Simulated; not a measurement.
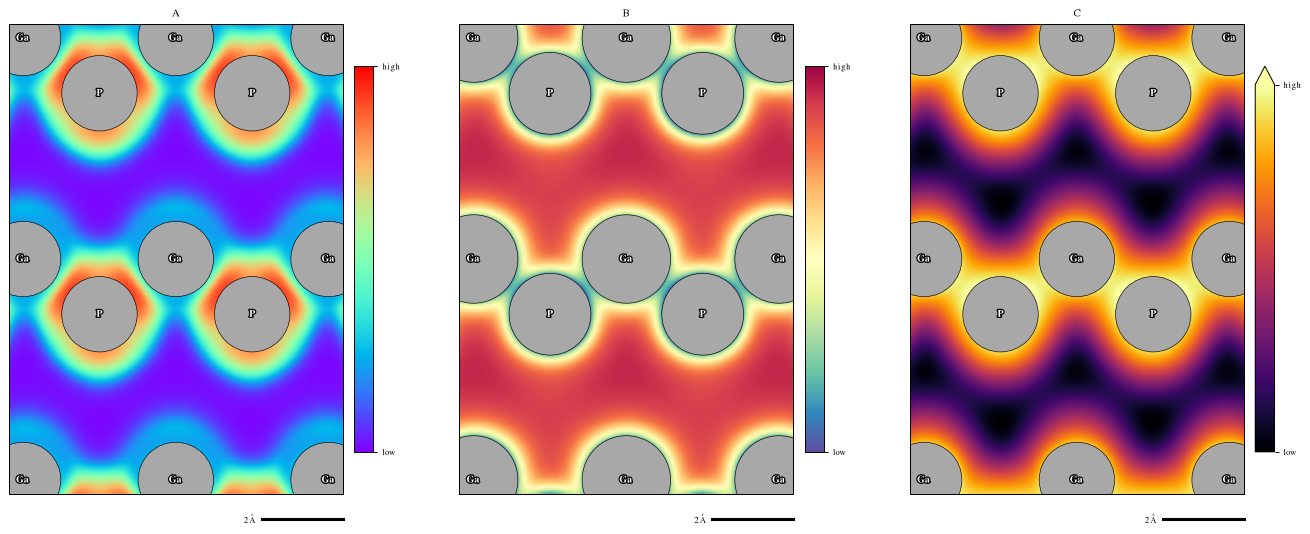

GaP: 3 fields on the (010) plane of the conventional cell, with unlabelled colour scales. Grey discs cover the atomic cores.

Space group Imm2; changed on purpose from its base cell (strain +0.0450 x Voigt [0, 0, 0, 1, 0, 0], atoms carried along); not relaxed (largest force 0.3 eV/Å).

Level of theory: DFT r2SCAN, scalar-relativistic, plane waves, PAW.

Which field does each panel show? The fields are: electron localisation function, electrostatic potential energy of an electron and valence pseudo-density.

Panel A: electron localisation function. Panel B: electrostatic potential energy of an electron (low next to the atoms, rising into the space between them). Panel C: valence pseudo-density. From the grid: Ga–P (2.32 Å): the density is about 0.59 e/Å³ at the midpoint; the ELF peaks at about 0.90 in the valence shell of P, 0.9 Å from its nucleus, and is about 0.80 at the midpoint.

The r2SCAN single point behind this (2 atoms in its input) took 24 s of wall time on one thread of Intel Xeon at 2.5 GHz (Skylake/Cascade Lake), with a peak memory of 0.5 GiB. The host was shared, so the time is rough. The program was a development build.
